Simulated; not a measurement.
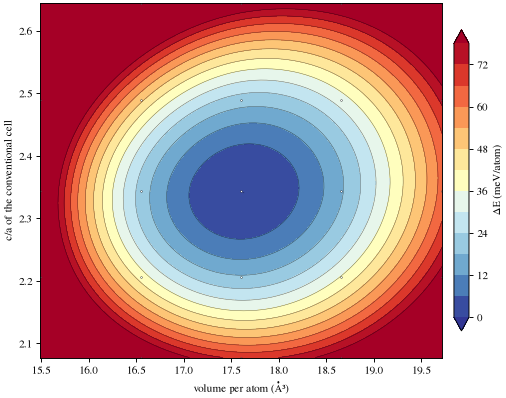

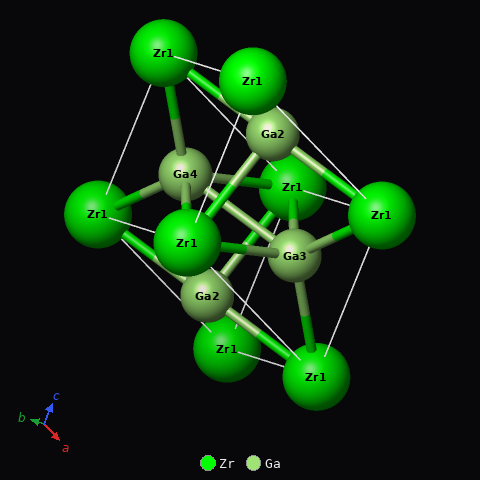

Energy landscape of ZrGa₃ (I4/mmm, No. 139; 4 atoms in the cell). The energy is mapped over volume and the cell's shape. The first coordinate is: volume per atom; the second: c/a of the conventional cell. Nothing is relaxed (symmetry fixes all fractional coordinates). The scan uses a 5 × 5 grid. Points are written as (first, second). Energies: meV/atom, counted from the lowest grid point. Theory: DFT PBE, scalar-relativistic, plane waves, PAW. Settings: cutoff 420 eV, k-mesh 16×16×16, gaussian smearing 0.15 eV, no spin polarisation.

Drawn: filled contours, dots at the grid points, one colour for all values above the top of the scale. Between grid points the surface is interpolated. The second picture is the structure at the lowest point

Describe this landscape.

Answer. The lowest grid point is at (17.60 Å³, 2.344). No other kind of well shows on this grid. The highest grid point, (15.49 Å³, 2.644), lies 227 meV/atom above the lowest. Round the minimum the two coordinates are weakly coupled (coupling −0.08 in units of the two stiffnesses).

Grid values (meV/atom):

| c/a of the conventional cell ↓, volume per atom → | 15.49 | 16.55 | 17.60 | 18.66 | 19.72 |
| --- | --- | --- | --- | --- | --- |
| 2.644 | 227 | 128 | 87 | 88 | 118 |
| 2.490 | 134 | 50 | 21 | 33 | 74 |
| 2.344 | 99 | 22 | 0 | 17 | 63 |
| 2.207 | 115 | 39 | 19 | 36 | 82 |
| 2.078 | 174 | 95 | 71 | 85 | 126 |

The input of one point:

```yaml
crystal:
  lattice:
    - [-1.9583753774, 1.9583753774, 4.5900314371]
    - [1.9583753774, -1.9583753774, 4.5900314371]
    - [1.9583753774, 1.9583753774, -4.5900314371]
  atoms:
    - { symbol: Zr, position: [0.0, 0.0, 0.0] }
    - { symbol: Ga, position: [0.5, 0.5, 0.0] }
    - { symbol: Ga, position: [0.75, 0.25, 0.5] }
    - { symbol: Ga, position: [0.25, 0.75, 0.5] }
basis:
  ecutwfc: 420
kpoints:
  mp_grid: { grid: [16, 16, 16] }
hamiltonian:
  xc: pbe
  pseudopotentials: { kind: paw }
scf:
  occupations: { method: gaussian, width: 0.15 }
output:
  forces: true
  stress: true
  eigenvalues: true
  write_density: true
  write_potential: true
  elf: true
  volumetric_format: npy
```

The whole map (25 points run) took 17 min on 2 threads of Arm Neoverse N1, on a shared host.
